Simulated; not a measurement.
Single-point calculation of TiNi

- system: TiNi (2 atoms in the cell)
- method: DFT, PBEsol, PAW with the program's default frozen-core files, scalar-relativistic, spin-polarised

The structure derives from a Materials Project entry. It belongs to a series of runs on one base structure; here: free moments from the typed start, PAW files.

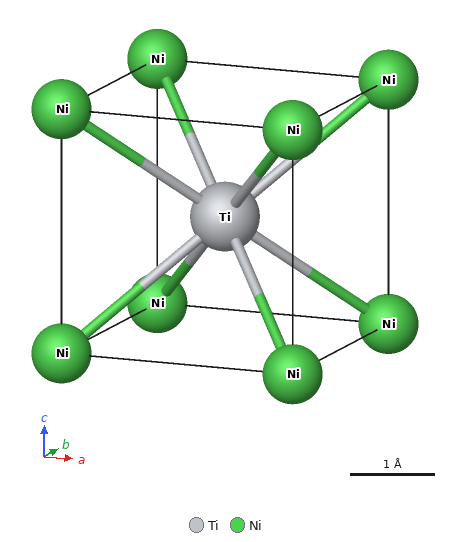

Fig. 1: The input geometry (ball-and-stick view of the cell of the calculation, seen slightly off an axis). An atom can appear more than once, as a periodic image. Near neighbours in the periodic cell (some may lie outside the picture): Ti has 8 Ni at 2.59 Å; Ni has 8 Ti at 2.59 Å.

**Key numbers**

```csv
quantity,value
outcome,converged
space group (tolerance 0.01 Å),Pm-3m (221)
electrons treated,30
free energy,−8279.6085 eV
Fermi energy,16.348 eV
net moment of the cell,0.00 μB
integrated absolute moment,0.00 μB
pressure,−3.06 GPa
largest force (length of the vector),under 0.001 eV/Å
hardware,"2 threads of Intel Xeon @ 2.60GHz (Ice Lake), 24 GiB of memory available, shared host"
wall time,5.7 s (CPU time 11 s)
peak memory,0.43 GiB
```

**Remarks**

The program warns: starting moments were lost or changed.

**Input file**
```yaml
crystal:
  lattice:
    - [2.98806613, 0.0, 0.0]
    - [0.0, 2.98806613, 0.0]
    - [0.0, 0.0, 2.98806613]
  atoms:
    - { symbol: Ti, position: [0.5, 0.5, 0.5], spin: 1.0 }
    - { symbol: Ni, position: [0.0, 0.0, 0.0], spin: 1.5 }
magnetization:
  spin_polarized: true
kpoints:
  mp_grid: { grid: [12, 12, 12] }
scf:
  occupations: { method: fermi_dirac, width: 0.05 }
  lower_state_search: "off"
hamiltonian:
  xc: pbesol
  pseudopotentials: { kind: paw }
output:
  forces: true
  stress: true
  eigenvalues: true
  write_density: true
  write_potential: true
  elf: true
  volumetric_format: npy
```

Launched with:
```bash
dft run input.yaml --threads 2 --pin off --max-ram 5120MiB --backend cpu --events-out ev --progress --plain --runs-dir out
```

**Log**
```
Engine: dft, x86_64-unknown-linux-gnu
Pseudopotentials: kind: paw
Pseudopotential: Ti, paw, valence charge 12, recommended cutoff 420 eV (normal), Ti.paw
Pseudopotential: Ni, paw, valence charge 18, recommended cutoff 420 eV (normal), Ni.paw
Functional definition: PBEsol
  exchange = pbesol_x
  correlation = pbesol_c
Crystal: 2 atoms, lattice volume = 26.679 Å³
Basis set: ecut = 420 eV, 485 PW (Γ), exchange–correlation on 40×40×40 points (8 copies of the dense FFT grid, shifted against one another)
Bands: 21, of which v1, the nominal top of the filled ones, is band 15 counted from 1 (14 counted from 0)
Symmetry: 48 space group operations
Space group: Pm-3m (ITA 221), of the structure as read, at distance tolerance 3.0e-5 Å
Magnetic group: BNS 221.92 (UNI 1594), of the structure as read, at distance tolerance 3.0e-5 Å
k-points: 84 of 1728
Non-local potential: Ti, projectors of the file, l = 0: 3, l = 1: 2, l = 2: 3, l = 3: 1
Non-local potential: Ni, projectors of the file, l = 0: 3, l = 1: 2, l = 2: 3, l = 3: 1
PAW form: soft (Blöchl's): semilocal exchange-correlation on the pseudo side does not see the compensation charge
PAW frozen core: Ti, regenerated for the run's functional, and the local potential with it (the file was generated under x = pbe(κ = 0.804, μ = 0.2195149727645171), c = pbe(β = 0.06672455060314922))
PAW frozen core: Ni, regenerated for the run's functional, and the local potential with it (the file was generated under x = pbe(κ = 0.804, μ = 0.2195149727645171), c = pbe(β = 0.06672455060314922))
PAW one-centre angular grid: Ti, 590 points (default); XC on 64 Gauss nodes
PAW one-centre angular grid: Ni, 590 points (default); XC on 64 Gauss nodes
Initial density: superposition of atomic densities (chi_scale 0.1, normalization cell)
Starting moments: Σ|m| = 2.5 μB on 2 of 2 sites
Initial wavefunctions: pseudopotential atomic-orbital guess
Functional: x = pbesol(κ = 0.804, μ = 0.12345679012345678), c = pbesol(β = 0.046)
SCF iter   1: F=—  HF=-8280.186362 eV  |F-HF|=—  |Δ(HF+E_count)|=         —  Δρ=1.56e-1 (↑1.01e-1 ↓1.56e-1)  dr2=7.22e0  dr2_m=2.92e0  M=0.621 μB ∫|m|=0.621 μB  β_m=0.30  ethr=3.10e-3  ⟨swp⟩=3.6  Hψ=12951  notcnv=0
preconditioner: auto → none  [metal: Δε(μ)=0.015 eV  Ē_g=7.138 eV  σ=0.050 eV  W_gap=0.07  n_scr=6 (ndim 8)  ℏωp=26.9 eV  f_vac=0.000  D(μ)=1.70/eV (n_scr^D=18)  sad-step TF]
SCF iter   2: F=—  HF=-8279.718947 eV  |F-HF|=—  |Δ(HF+E_count)|=   4.67e-1  Δρ=1.02e-1 (↑1.02e-1 ↓3.02e-2)  dr2=1.63e0  dr2_m=7.10e-1  M=0.936 μB ∫|m|=0.937 μB  β_m=0.30  ethr=3.10e-3  ⟨swp⟩=2.9  Hψ=7247  notcnv=0  defer=117
SCF iter   3: F=—  HF=-8279.542822 eV  |F-HF|=—  |Δ(HF+E_count)|=   1.76e-1  Δρ=8.35e-2 (↑4.07e-2 ↓8.35e-2)  dr2=9.89e-1  dr2_m=8.44e-1  M=0.683 μB ∫|m|=0.684 μB  β_m=0.30  ethr=3.10e-3  ⟨swp⟩=2.1  Hψ=6523  notcnv=0  defer=83
SCF iter   4: F=—  HF=-8279.517122 eV  |F-HF|=—  |Δ(HF+E_count)|=   2.57e-2  Δρ=4.02e-2 (↑4.02e-2 ↓3.72e-2)  dr2=1.84e-2  dr2_m=3.58e-1  M=0.708 μB ∫|m|=0.710 μB  β_m=0.30  ethr=3.10e-3  ⟨swp⟩=2.1  Hψ=5249  notcnv=0  defer=72
SCF iter   5: F=—  HF=-8279.550596 eV  |F-HF|=—  |Δ(HF+E_count)|=   3.35e-2  Δρ=4.02e-2 (↑3.00e-2 ↓4.02e-2)  dr2=7.79e-2  dr2_m=2.90e-1  M=0.594 μB ∫|m|=0.597 μB  β_m=0.30  ethr=6.14e-5  ⟨swp⟩=2.7  Hψ=7200  notcnv=0  defer=71
SCF iter   6: F=—  HF=-8279.563705 eV  |F-HF|=—  |Δ(HF+E_count)|=   1.31e-2  Δρ=2.78e-2 (↑2.78e-2 ↓2.46e-2)  dr2=4.63e-3  dr2_m=1.67e-1  M=0.561 μB ∫|m|=0.564 μB  β_m=0.30  ethr=6.14e-5  ⟨swp⟩=2.2  Hψ=5713  notcnv=0  defer=71
SCF iter   7: F=—  HF=-8279.576216 eV  |F-HF|=—  |Δ(HF+E_count)|=   1.25e-2  Δρ=2.24e-2 (↑2.24e-2 ↓2.19e-2)  dr2=1.23e-4  dr2_m=1.20e-1  M=0.506 μB ∫|m|=0.509 μB  β_m=0.30  ethr=1.54e-5  ⟨swp⟩=1.6  Hψ=4086  notcnv=0  defer=69
SCF iter   8: F=—  HF=-8279.585116 eV  |F-HF|=—  |Δ(HF+E_count)|=   8.90e-3  Δρ=1.93e-2 (↑1.93e-2 ↓1.74e-2)  dr2=2.02e-3  dr2_m=8.21e-2  M=0.464 μB ∫|m|=0.466 μB  β_m=0.30  ethr=4.11e-7  ⟨swp⟩=2.0  Hψ=6075  notcnv=0  defer=69
SCF iter   9: F=—  HF=-8279.590921 eV  |F-HF|=—  |Δ(HF+E_count)|=   5.81e-3  Δρ=1.61e-2 (↑1.51e-2 ↓1.61e-2)  dr2=5.12e-4  dr2_m=5.96e-2  M=0.424 μB ∫|m|=0.426 μB  β_m=0.30  ethr=4.11e-7  ⟨swp⟩=2.0  Hψ=5697  notcnv=0  defer=69
Mixer restart at iter 9: flushing history
spin-set hold released at iteration 9 (site moments contracting): the magnetisation degrees of freedom join the quasi-Newton model from the next iteration; the mixer history was flushed
SCF iter  10: F=—  HF=-8279.595392 eV  |F-HF|=—  |Δ(HF+E_count)|=   4.47e-3  Δρ=1.47e-2 (↑1.47e-2 ↓1.14e-2)  dr2=3.93e-3  dr2_m=4.12e-2  M=0.391 μB ∫|m|=0.393 μB  β_m=0.65  ethr=4.11e-7  ⟨swp⟩=2.0  Hψ=5818  notcnv=0  defer=69
SCF iter  11: F=—  HF=-8279.700814 eV  |F-HF|=—  |Δ(HF+E_count)|=   1.05e-1  Δρ=4.50e-2 (↑2.97e-2 ↓4.50e-2)  dr2=1.26e0  dr2_m=2.22e-2  M=0.277 μB ∫|m|=0.278 μB  β_m=0.08  ethr=4.11e-7  ⟨swp⟩=4.1  Hψ=10817  notcnv=0  defer=69  recentre
SCF iter  12: F=—  HF=-8279.598928 eV  |F-HF|=—  |Δ(HF+E_count)|=   1.02e-1  Δρ=1.07e-2 (↑1.07e-2 ↓1.05e-2)  dr2=7.21e-6  dr2_m=2.74e-2  M=0.352 μB ∫|m|=0.354 μB  β_m=0.24  ethr=4.11e-7  ⟨swp⟩=3.4  Hψ=11079  notcnv=0  defer=64
SCF iter  13: F=—  HF=-8279.605964 eV  |F-HF|=—  |Δ(HF+E_count)|=   7.04e-3  Δρ=3.99e-3 (↑3.10e-3 ↓3.99e-3)  dr2=1.83e-4  dr2_m=3.06e-3  M=0.222 μB ∫|m|=0.223 μB  β_m=0.46  ethr=2.40e-8  ⟨swp⟩=3.2  Hψ=8296  notcnv=0  defer=64
SCF iter  14: F=—  HF=-8279.607401 eV  |F-HF|=—  |Δ(HF+E_count)|=   1.44e-3  Δρ=1.54e-3 (↑1.54e-3 ↓1.08e-3)  dr2=8.94e-5  dr2_m=4.00e-4  M=0.148 μB ∫|m|=0.149 μB  β_m=0.68  ethr=2.40e-8  ⟨swp⟩=2.7  Hψ=6775  notcnv=0  defer=64
SCF iter  15: F=—  HF=-8279.607974 eV  |F-HF|=—  |Δ(HF+E_count)|=   5.74e-4  Δρ=1.09e-3 (↑6.77e-4 ↓1.09e-3)  dr2=1.35e-4  dr2_m=1.78e-4  M=0.109 μB ∫|m|=0.109 μB  β_m=0.84  ethr=2.40e-8  ⟨swp⟩=2.6  Hψ=6623  notcnv=0  defer=64
SCF iter  16: F=—  HF=-8279.608424 eV  |F-HF|=—  |Δ(HF+E_count)|=   4.49e-4  Δρ=6.75e-4 (↑6.75e-4 ↓4.09e-4)  dr2=3.86e-5  dr2_m=6.97e-5  M=0.046 μB ∫|m|=0.046 μB  β_m=0.92  ethr=2.40e-8  ⟨swp⟩=2.7  Hψ=6749  notcnv=0  defer=64
SCF iter  17: F=—  HF=-8279.608510 eV  |F-HF|=—  |Δ(HF+E_count)|=   8.69e-5  Δρ=2.60e-4 (↑2.54e-4 ↓2.60e-4)  dr2=4.89e-7  dr2_m=1.59e-5  M=0.026 μB ∫|m|=0.026 μB  β_m=0.96  ethr=2.40e-8  ⟨swp⟩=2.2  Hψ=6191  notcnv=0  defer=64
SCF iter  18: F=—  HF=-8279.608540 eV  |F-HF|=—  |Δ(HF+E_count)|=   2.97e-5  Δρ=1.47e-4 (↑1.47e-4 ↓9.70e-5)  dr2=9.33e-6  dr2_m=1.10e-6  M=0.006 μB ∫|m|=0.006 μB  β_m=0.87  ethr=1.63e-9  ⟨swp⟩=3.0  Hψ=6897  notcnv=0  defer=64
SCF iter  19: F=—  HF=-8279.608541 eV  |F-HF|=—  |Δ(HF+E_count)|=   5.71e-7  Δρ=3.14e-5 (↑3.14e-5 ↓2.73e-5)  dr2=2.73e-8  dr2_m=2.05e-7  M=0.002 μB ∫|m|=0.002 μB  β_m=0.93  ethr=3.33e-10  ⟨swp⟩=7.7  Hψ=22519  notcnv=0
iter 20 did not close the SCF: its close was put off for a magnetic moment that had not settled (scf_convergence_deferred on its scf_iter line)
SCF iter  20: F=-8279.608541 eV  HF=-8279.608541 eV  |F-HF|=2.49e-10  |Δ(HF+E_count)|=   2.45e-7  Δρ=4.62e-6 (↑4.62e-6 ↓3.48e-6)  dr2=1.52e-9  dr2_m=3.70e-9  M=0.000 μB ∫|m|=0.000 μB  β_m=0.97  ethr=9.11e-11  ⟨swp⟩=7.7  Hψ=18963  notcnv=0
iter 21 did not close the SCF: its close was put off for a magnetic moment that had not settled (scf_convergence_deferred on its scf_iter line)
SCF iter  21: F=-8279.608541 eV  HF=-8279.608541 eV  |F-HF|=5.46e-12  |Δ(HF+E_count)|=   4.86e-9  Δρ=5.77e-7 (↑3.49e-7 ↓5.77e-7)  dr2=2.17e-11  dr2_m=4.88e-11  M=-0.000 μB ∫|m|=0.000 μB  β_m=0.98  ethr=5.07e-12  ⟨swp⟩=4.0  Hψ=17079  notcnv=0
SCF iter  22: F=-8279.608541 eV  HF=-8279.608541 eV  |F-HF|=1.82e-12  |Δ(HF+E_count)|=  7.28e-11  Δρ=7.55e-8 (↑7.55e-8 ↓5.72e-8)  dr2=1.99e-12  dr2_m=5.87e-13  M=-0.000 μB ∫|m|=0.000 μB  ethr=1.00e-12  ⟨swp⟩=3.7  Hψ=14574  notcnv=0
WARN: the starting moments were not kept: the SCF closed with an absolute magnetisation of 5.0e-6 μB, where they sum to 2.5 μB in size (2 sites). That is at most 0.1 of that sum. Measured as dr2_m measures the in/out step, that magnetisation stands 1.0e-11 eV from none, at or under the dr2_threshold of 1.0e-7 eV: it is no larger than a step whose dr2_m would equal this threshold. The system may hold no moment; this SCF shows only that its start led to no more than that. To try another start: raise the starting moments (crystal.atoms[].spin, magnetization.per_species, magnetization.initial_magnetization, or on a non-collinear deck that types none of these the spinor_matrix: blocks that start its atoms; where the total moment is fixed, keep their sum and leave initial_magnetization as it is; typed ones take the place of any that the run laid by itself, positive ones on a crystal's lanthanoids without a Hubbard term where scf.initial_density.shell_occupations: [] is typed) or, if the notice of its spin-set hold's release reads "site moments contracting" or "site moments show no strong build", lengthen the hold (scf.mixing.spin_hold: { on: { confirm: 4 } }). Each may lead to a state that holds a moment. A second SCF, from the converged charge density, with the starting moments and any scf.initial_density.shell_occupations laid on it anew, would have followed, and was not run: the deck does not ask for one (magnetization.retry_lost_moments is false, the default). To let it run, set magnetization.retry_lost_moments: true and run the deck again, where that key's refused combinations let it; where memory then withholds it, that run's warning says so.
SCF 1 converged in 22 iterations: F = -8279.608541 eV  dr2 = 1.99e-12
  greatest PAW one-centre occupation: 1.001 electrons in one spin orbital (limit 2), on the Ni atom at site 1 (counted from 0), in its partial waves of l = 1
```

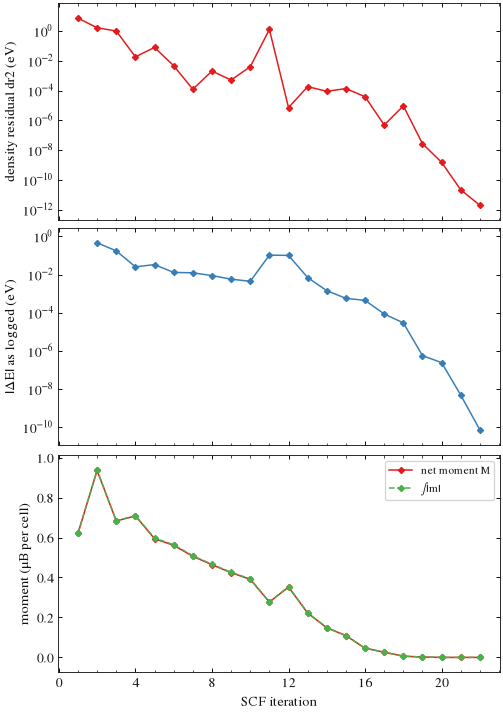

Fig. 2: Convergence of the self-consistent field: density residual dr2, size of the energy change and magnetic moment against the SCF iteration. The residual falls unevenly and jumps up by a factor of two or more 6 times on the way down. The net moment goes from 0.6 to 0.0 μB per cell, and ∫|m| falls to zero.

```
SCF converged after 22 iterations
Magnetization: -0.0000 μB (15.0000 up, 15.0000 down)
Absolute magnetization: 0.0000 μB (∫|ρ↑−ρ↓|, with the PAW one-centre terms)
Spin contamination: 0.0000 ħ² per cell (⟨S²⟩ above its minimum at these occupations)
Per-site moments (μB) at R_I (Å): [(-2.802194276253728e-6, 1.0674432354167402), (-1.2877572509058523e-6, 1.0674432354167402)]
Free energy (F): -8279.608541 eV
Harris-Foulkes:  -8279.608541 eV  (|F-HF|=1.82e-12)
Internal energy: -8279.582162 eV  (E = F + TS)
E sigma→0 (E₀):  -8279.595352 eV
Entropy (-TS):   -0.026379 eV (-13.189 meV/atom)
Fermi energy:    16.348017 eV
--- Per-component energies (eV) ---
  E_band       = -447.944671
  E_kinetic    = 556.371143
  E_local      = -4570.248729  (includes V_loc(G=0)·N_el)
  E_nonlocal   = 642.967981
  E_hartree    = 1923.312961
  E_xc         = -182.182253
  E_vxc        = -232.164003  (∫ρ·V_xc dr)
  E_paw        = -2615.891652  (= ΣΔE_a)
  E_vpaw       = -691.497484  (= ΣTr[D̂ρ^β])
  E_aug_tail   = 0.000594  (compensation charges beyond the density's cutoff)
  E_ewald      = -4034.248881
  E_core_change = 0.336673  (= ΣΔE_core)
  E_smearing   = -0.026379  (= −TS)
  E_closure    = -0.000000  (closes the sum)
  Σ components = -8279.608541   (vs F -8279.608541, Δ=0.00e0)
--- Forces (eV/Å), atoms counted from 1 ---
  atom   1  Ti     0.00000000    -0.00000000     0.00000000
  atom   2  Ni    -0.00000000     0.00000000    -0.00000000
  max |Σ_I F_I| component: 6.59e-29 eV/Å
--- Stress (GPa, compression-positive) ---
       -3.064177       0.000000       0.000000
        0.000000      -3.064177       0.000000
        0.000000       0.000000      -3.064177
  P = ⅓ Tr σ = -3.0642 GPa (-30.642 kbar)
--- Band table (eV; the first three rows and the last of 168) ---
  k-point 0 ↑: bands = ["-86.9061", "-47.4371", "-47.4371", "-47.4371", "-40.5481", "-16.7580", "-16.7580", "-16.7580", "8.4606", "12.4155", "12.4155", "14.3394", "14.3394", "14.3394", "16.7963", "16.7963", "18.9689", "18.9689", "18.9689", "24.9664", "24.9664"]
  k-point 1 ↑: bands = ["-86.9060", "-47.4381", "-47.4370", "-47.4370", "-40.5458", "-16.7788", "-16.7565", "-16.7565", "8.5971", "12.4709", "12.4718", "14.3298", "14.3298", "14.3585", "16.7385", "16.8188", "18.7842", "18.7842", "18.9459", "24.3042", "25.2861"]
  k-point 2 ↑: bands = ["-86.9059", "-47.4410", "-47.4368", "-47.4368", "-40.5396", "-16.8353", "-16.7524", "-16.7524", "8.9972", "12.6201", "12.6315", "14.3051", "14.3051", "14.4119", "16.5704", "16.8552", "18.3401", "18.3401", "18.8821", "22.9172", "26.1377"]
  k-point 83 ↓: bands = ["-86.9037", "-47.4487", "-47.4487", "-47.4487", "-40.4564", "-16.9846", "-16.9846", "-16.9846", "13.4989", "13.4989", "13.4989", "14.1595", "14.1595", "14.1595", "15.0764", "15.0764", "19.5069", "19.5069", "22.4453", "24.3198", "24.3198"]
```

**File rho_z.tsv**
```
# z_ang	rho[e/angstrom^3]	rho_spin[e/angstrom^3]
# format = dft-planar-average/11
# lattice	2.988066130	0.000000000	0.000000000
# lattice	0.000000000	2.988066130	0.000000000
# lattice	0.000000000	0.000000000	2.988066130
# sites	2
# site	22	1.494033065	1.494033065	1.494033065
# site	28	0.000000000	0.000000000	0.000000000
0.000000	2.817264e0	-3.233996e-7
0.149403	2.392256e0	-2.561821e-7
0.298807	1.533999e0	-1.558432e-7
0.448210	8.557861e-1	-1.113340e-7
0.597613	5.148737e-1	-1.020182e-7
0.747017	4.206011e-1	-1.159827e-7
0.896420	5.111392e-1	-1.424852e-7
1.045823	7.393128e-1	-1.907173e-7
1.195226	1.010506e0	-3.002237e-7
1.344630	1.214430e0	-4.511694e-7
1.494033	1.286471e0	-5.262305e-7
1.643436	1.214430e0	-4.511694e-7
1.792840	1.010506e0	-3.002237e-7
1.942243	7.393128e-1	-1.907173e-7
2.091646	5.111392e-1	-1.424852e-7
2.241050	4.206011e-1	-1.159827e-7
2.390453	5.148737e-1	-1.020182e-7
2.539856	8.557861e-1	-1.113340e-7
2.689260	1.533999e0	-1.558432e-7
2.838663	2.392256e0	-2.561821e-7
```

**File v_z.tsv**
```
# z_ang	v_es[eV]	v_tot_up[eV]	v_tot_dn[eV]
# format = dft-planar-average/11
# xc	pbesol
# density_cutoff_ev	1680
# datasets	Ti=:simpson_from_first_knot:soft:shift=-797321	Ni=:simpson_from_first_knot:soft:shift=-1124341
# lattice	2.988066130	0.000000000	0.000000000
# lattice	0.000000000	2.988066130	0.000000000
# lattice	0.000000000	0.000000000	2.988066130
# sites	2
# site	22	1.494033065	1.494033065	1.494033065
# site	28	0.000000000	0.000000000	0.000000000
0.000000	4.280202e0	-8.478174e0	-8.478175e0
0.149403	4.765460e0	-7.887846e0	-7.887847e0
0.298807	6.088283e0	-6.280636e0	-6.280638e0
0.448210	7.906655e0	-4.049515e0	-4.049517e0
0.597613	9.441570e0	-2.165453e0	-2.165454e0
0.747017	9.966016e0	-1.554165e0	-1.554166e0
0.896420	9.355692e0	-2.342102e0	-2.342103e0
1.045823	8.065372e0	-3.959694e0	-3.959696e0
1.195226	6.864973e0	-5.470422e0	-5.470424e0
1.344630	6.080418e0	-6.446749e0	-6.446754e0
1.494033	5.808865e0	-6.778277e0	-6.778282e0
1.643436	6.080418e0	-6.446749e0	-6.446754e0
1.792840	6.864973e0	-5.470422e0	-5.470424e0
1.942243	8.065372e0	-3.959694e0	-3.959696e0
2.091646	9.355692e0	-2.342102e0	-2.342103e0
2.241050	9.966016e0	-1.554165e0	-1.554166e0
2.390453	9.441570e0	-2.165453e0	-2.165454e0
2.539856	7.906655e0	-4.049515e0	-4.049517e0
2.689260	6.088283e0	-6.280636e0	-6.280638e0
2.838663	4.765460e0	-7.887846e0	-7.887847e0
```

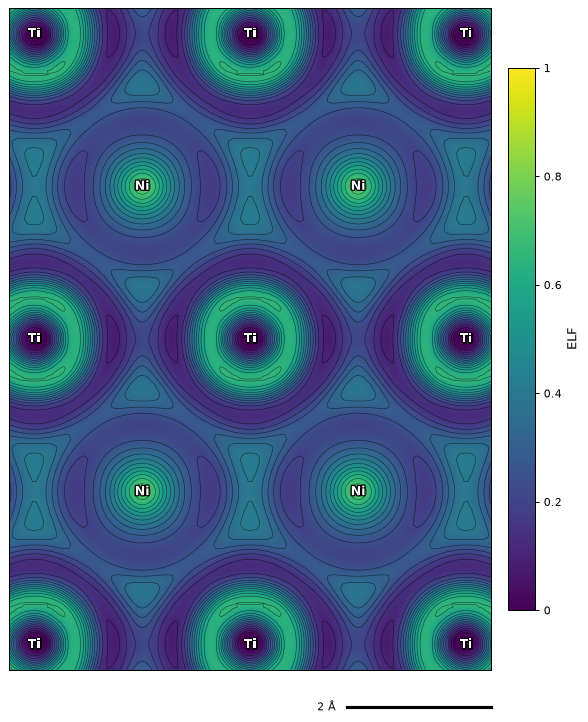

Fig. 3: ELF on the (011̄) plane of the conventional cell. The section cuts through Ti and Ni sites. Ti–Ni (2.59 Å): the ELF is about 0.25 at the midpoint; no shared electron pair. The strong features right at Ti and Ni lie inside the PAW spheres (semicore, d or f shells) and say nothing about bonding. The fields are those of the smooth PAW valence density.
